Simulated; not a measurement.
System: fcc Rh, space group Fm-3m, 1 atom in the primitive cell. The cell is scaled at fixed shape and fractional positions; at the middle volume, cubic a = 3.796 Å. Computed with an electronic-structure code: LDA, all-electron LAPW, no spin polarisation, no spin-orbit coupling, 12×12×12 k mesh, Fermi-Dirac smearing of 0.05 eV.

It is a metal. At 13.67 Å³/atom some levels near the Fermi level are X single above at +0.55 eV, Γ double below at −1.02 eV, W single below at −1.24 eV and Γ band bottom at −8.11 eV (named by k point, degeneracy and side).

Q: How does each level move against the Fermi level from 12.85 Å³/atom to 14.49 Å³/atom?

A: X single above goes from +0.61 to +0.49 eV, Γ double below goes from −1.12 to −0.93 eV, W single below goes from −1.40 to −1.11 eV and Γ band bottom goes from −8.58 to −7.67 eV. The Fermi level lies 8.58 eV above the band bottom at the smallest volume and 7.67 eV at the largest, a power law of about V^−0.93.

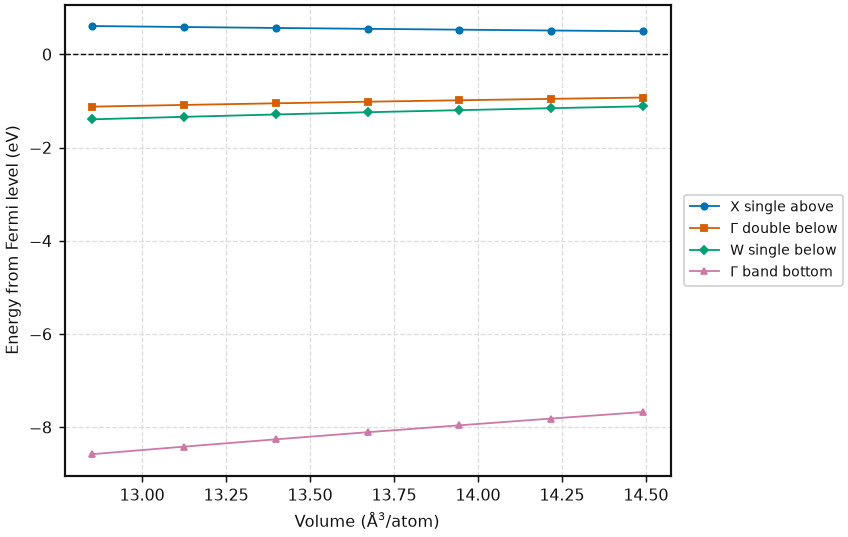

Levels at named k points against volume, from the Fermi level of each run. Each is named by its point, its degeneracy (spin aside) and its side of the Fermi level at the middle volume, where it is the nearest level on that side; the band bottom is the lowest valence level above the core-like shells.

```
       volume  X single above (eV)  Γ double below (eV)  W single below (eV)  Γ band bottom (eV)
12.85 Å³/atom                 0.61                −1.12                −1.40               −8.58
13.12 Å³/atom                 0.59                −1.09                −1.34               −8.42
13.40 Å³/atom                 0.57                −1.05                −1.29               −8.26
13.67 Å³/atom                 0.55                −1.02                −1.24               −8.11
13.94 Å³/atom                 0.53                −0.99                −1.20               −7.96
14.22 Å³/atom                 0.51                −0.96                −1.16               −7.82
14.49 Å³/atom                 0.49                −0.93                −1.11               −7.67
```

The Fermi level is that of this mesh and smearing. The pressure runs from 10 to −23 GPa along the series.

Timing: 7 timed runs behind this (LDA single point) needed 8.7 to 9.5 s of wall time each (median 9.2 s), on one thread of Arm Neoverse N1. Launch command: `dft run input.yaml --threads 1 --pin off --max-ram 3072MiB --backend cpu --events-out ev --progress --plain --runs-dir out`. The hosts were shared with other jobs. The program was a development build.
